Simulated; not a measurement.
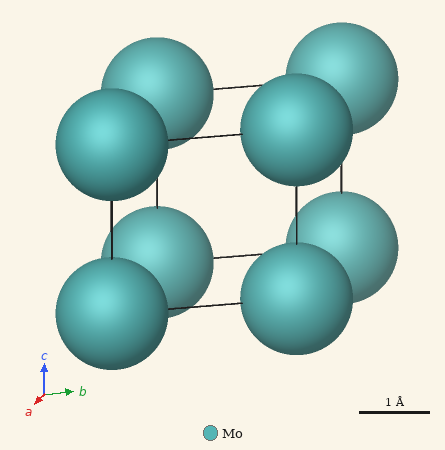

A spheres-only rendering, viewed slightly off an axis. The wireframe shows the conventional unit cell.

The box has a = 2.77 Å, b = 2.77 Å, c = 2.53 Å, α = 90.00°, β = 90.00°, γ = 120.00°.

### Give the number of atoms in the outlined cell.

1 (molybdenum), counting shared atoms by their share.

### Determine the space group.

P6/mmm (No. 191), with Mo on 1a.

### Identify the structure type.

Simple hexagonal.

The initial geometry was a structure listed in the Materials Project. Earlier steps of the study may have refined or changed the cell and positions. It went into a calculation with the program.

Cost: the PBE single point behind this took 2.1 s (wall time) on one thread of Intel Xeon Platinum 8488C (Sapphire Rapids), with a peak memory of 0.34 GiB. The host was shared with other jobs. The program was a development build.
